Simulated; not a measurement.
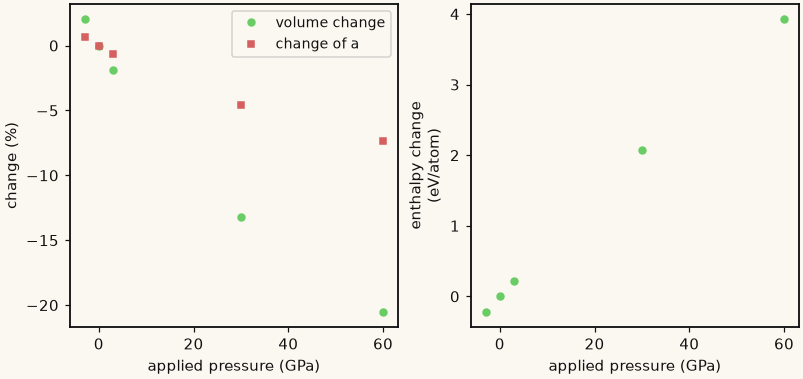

The plot gives the computed volume change, change of a and enthalpy change against applied pressure for AlCu₃, space group Pm-3m (No. 221).

Cell as given: a = 3.632 Å, b = 3.632 Å, c = 3.632 Å, α = 90.00°, β = 90.00°, γ = 90.00°; 4 atoms.

Method: volume, enthalpy and cell of a crystal along a series of hydrostatic pressures at zero temperature, keeping its symmetry; changes are against the given cell; the k mesh follows the cell and the gap; plane waves with PAW datasets, Γ-centred k mesh; energies extrapolated to zero smearing. Level: PBEsol, no spin polarisation.

| setting | value |
| --- | --- |
| wave cutoff | 420 eV |
| occupations | Gaussian |
| k mesh at zero pressure | 12×12×12 |
| smearing width at zero pressure | 0.1 eV |

The change of b equals the change of a; the change of c equals the change of a.

The points at applied pressure 8 GPa and 15 GPa are left out of the plot. What values does the calculation give there?

```csv
applied pressure (GPa),volume change (%),change of a (%),enthalpy change (eV/atom)
8,-4.59,-1.55,0.58
15,-7.81,-2.67,1.07
```

Limits of the calculation: far from the equilibrium volume.

Timing: 7 timed runs behind this (inputs of 4 atoms) needed 46 to 64 s of wall time each (median 52 s), on one thread of AMD EPYC 7R43 (Zen 3) or Intel Xeon at 2.5 GHz (Skylake/Cascade Lake). Among them: PBEsol cell relaxation, 46 s. The hosts were shared, and the program was a development build.
